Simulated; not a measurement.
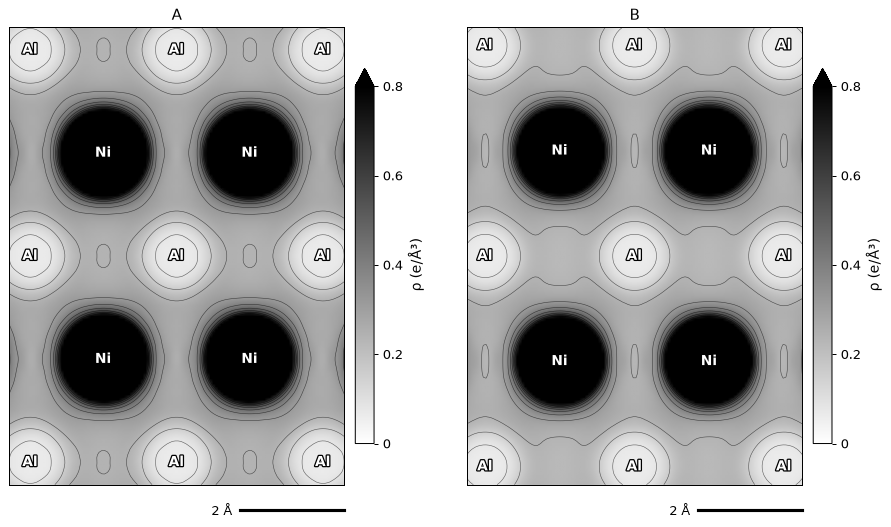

AlNi. The valence pseudo-density of two cells that differ in size, on the (110) plane of each (indices in the axes of the calculation cell), at one length scale and on one colour scale; one has 11.0 and the other 11.7 Å³ an atom.

All numbers below come from an electronic-structure code, DFT PBEsol, scalar-relativistic, plane waves, PAW.

The density is the valence pseudo-density of a PAW calculation; it isn't the true density close to the nuclei.

The larger cell:

```cif
data_structure
_symmetry_space_group_name_H-M 'P 1'
_symmetry_Int_Tables_number 1
_cell_length_a 2.8586
_cell_length_b 2.8586
_cell_length_c 2.8694
_cell_angle_alpha 90.000
_cell_angle_beta 90.000
_cell_angle_gamma 90.001
_cell_volume 23.45
loop_
_atom_site_label
_atom_site_type_symbol
_atom_site_fract_x
_atom_site_fract_y
_atom_site_fract_z
_atom_site_occupancy
Al1 Al 0.00000 0.00000 0.00000 1
Ni1 Ni 0.50000 0.50000 0.50000 1
```

The smaller cell: a = 2.800 Å, b = 2.800 Å, c = 2.811 Å, α = 90.00°, β = 90.00°, γ = 90.00°.

Which is the denser cell? Describe the effect of the change.

Panel A is the smaller cell, by 6 % in volume. From the larger cell to the smaller, the shortest Al–Ni contact goes from 2.48 to 2.43 Å, and the density at its midpoint from 0.31 to 0.33 e/Å³; the pressure goes from 0.0 to 12 GPa.

Wall time of the runs with 2 atoms in the input: PBEsol fixed-volume relaxation, 63 s; PBEsol single point, 1.9 min. They ran on one thread of Intel Xeon at 2.5 GHz (Skylake/Cascade Lake). Launch command: `dft run input.yaml --threads 1 --pin off --max-ram 2560MiB --backend cpu --events-out ev --progress --plain --runs-dir out`. Each time covers all that its run computed. The hosts were shared, and the program was a development build.
